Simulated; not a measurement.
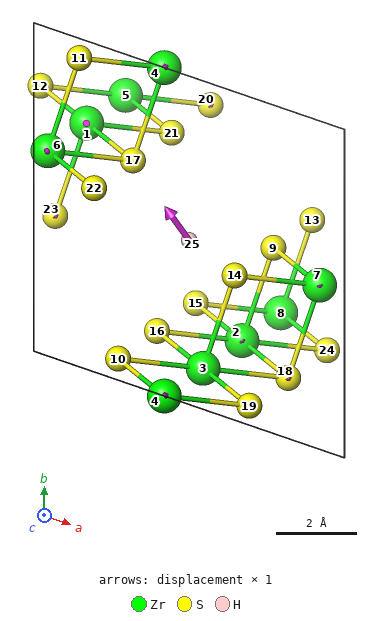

A relaxation of a defect cell of composition Zr8HS16 (cell charge −1). The starting structure is drawn; purple arrows show the displacements, at their true length.

A ball-and-stick model of the cell of the calculation (origin shifted), seen along the c axis.

Case: H interstitial, charge -1, atoms relaxed.

Level of theory: DFT PBE, scalar-relativistic, plane waves, PAW.

Input file:
```yaml
crystal:
  lattice:
    - [5.5278124674, -3.1914840161, 6.7579086874]
    - [5.5278124674, -3.1914840161, -6.7579086874]
    - [-1.8426041558, 9.5744520483, 0.0]
  atoms:
    - { symbol: Zr, position: [0.0, 0.0, 0.0] }
    - { symbol: Zr, position: [0.5, 0.5, 0.0] }
    - { symbol: Zr, position: [0.375, 0.375, 0.25] }
    - { symbol: Zr, position: [0.25, 0.25, 0.5] }
    - { symbol: Zr, position: [0.125, 0.125, 0.75] }
    - { symbol: Zr, position: [0.875, 0.875, 0.25] }
    - { symbol: Zr, position: [0.75, 0.75, 0.5] }
    - { symbol: Zr, position: [0.625, 0.625, 0.75] }
    - { symbol: S, position: [0.6011751479, 0.8154915188, 0.25] }
    - { symbol: S, position: [0.1011751479, 0.3154915188, 0.25] }
    - { symbol: S, position: [0.9761751479, 0.1904915188, 0.5] }
    - { symbol: S, position: [0.8511751479, 0.0654915188, 0.75] }
    - { symbol: S, position: [0.7261751479, 0.9404915188, 0.0] }
    - { symbol: S, position: [0.4761751479, 0.6904915188, 0.5] }
    - { symbol: S, position: [0.3511751479, 0.5654915188, 0.75] }
    - { symbol: S, position: [0.2261751479, 0.4404915188, 0.0] }
    - { symbol: S, position: [0.1488248521, 0.9345084812, 0.25] }
    - { symbol: S, position: [0.6488248521, 0.4345084812, 0.25] }
    - { symbol: S, position: [0.5238248521, 0.3095084812, 0.5] }
    - { symbol: S, position: [0.3988248521, 0.1845084812, 0.75] }
    - { symbol: S, position: [0.2738248521, 0.0595084812, 0.0] }
    - { symbol: S, position: [0.0238248521, 0.8095084812, 0.5] }
    - { symbol: S, position: [0.8988248521, 0.6845084812, 0.75] }
    - { symbol: S, position: [0.7738248521, 0.5595084812, 0.0] }
    - { symbol: H, position: [0.3299925217, 0.7500487176, 0.2244465246] }
total_charge: -1
basis:
  ecutwfc: 420
  xc_grid: 2
kpoints:
  mp_grid: { grid: [2, 2, 2], shift: [0.5, 0.5, 0.5] }
hamiltonian:
  xc: pbe
scf:
  occupations: { method: gaussian, width: 0.02 }
output:
  forces: true
  stress: false
  eigenvalues: true
  write_density: true
  write_potential: true
  elf: true
  volumetric_format: npy
relax:
  adjacent_minimum: "off"
  f_tol: 0.02
  max_steps: 60
```

Launched with:
```bash
dft run input.yaml --threads 4 --pin off --max-ram 10240MiB --backend cpu --events-out ev --progress --plain --runs-dir out
```

What did the optimiser do to the structure, and how much energy did it gain?

Answer. The atom that moves furthest is H25 (1.11 Å along [−3 3 1]). By element the largest moves are H 1.11 Å, Zr 0.14 Å, S 0.09 Å. The cell doesn't change. Among the contacts that change: S17–H25 2.482 → 1.361 Å, Zr1–S17 2.574 → 2.693 Å, Zr1–S12 2.574 → 2.506 Å, Zr2–S15 2.574 → 2.625 Å. New near contacts form, among them: S17–H25 (2.48 → 1.36 Å). Among the angles between lasting bonds that change: S11–Zr6–S24 180.0° → 173.5°, S10–Zr4–S20 180.0° → 173.6°, Zr1–S10–Zr4 91.4° → 97.7°. Over 10 accepted moves (11 points after the start) the energy falls by 1.705 eV per cell of the calculation. Largest force component: 0.68 eV/Å at the start, 0.015 eV/Å at the end. The line search rejected the trial step at point 9 of the run, counted from 0.

Limits of the set-up: the cell is charged, on a uniform background, and energies carry no finite-size correction.

The PBE relaxation behind this (25 atoms in its input) took 69 s (wall time) on 4 threads of Intel Xeon 6975P-C (Granite Rapids), with a peak memory of 1.8 GiB. The host was shared with other jobs. The program was a development build.
